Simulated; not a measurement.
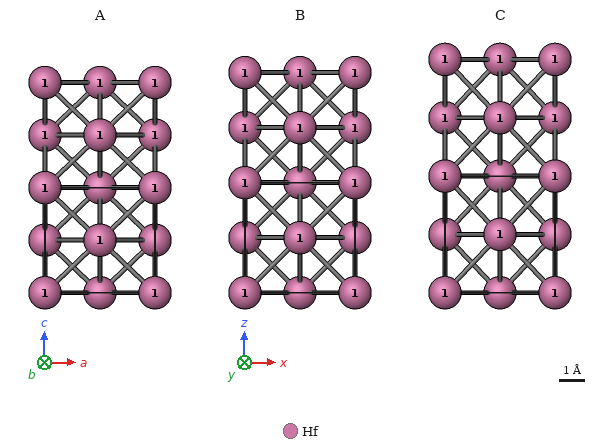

Frames of a one-coordinate scan of a crystal of Hf (Fm-3m). x, y and z are the Cartesian axes of the input. The picture is a ball-and-stick view of the conventional cell (4 times the calculation's cell), repeated 1 × 2 × 2 with one cell outlined, seen along the b axis. Lengths and directions refer to the drawn axes.

These are results of an electronic-structure code, DFT PBE, scalar-relativistic, plane waves, PAW, not measurements. Set-up: plane-wave cutoff 420 eV; k-point mesh 18 × 18 × 18; occupations gaussian; smearing width 0.15 eV; no spin polarisation. Energies (free energies at the smearing named) are counted from the cell as listed in its source, which wasn't relaxed.

Q: What is being scanned?

A: The cell is strained along z alone, with the atoms kept at their fractional coordinates. In the frames the strain is −0.045 (A), 0.00 (B), 0.06 (C). Their energies are 41.6 meV/atom, 0.0 meV/atom, 7.9 meV/atom.

Cost: 7 of the runs behind this (PBE single point) needed 3.6 to 8.2 s of wall time each (median 7.3 s), on one thread (processor not recorded). The program was a development build.
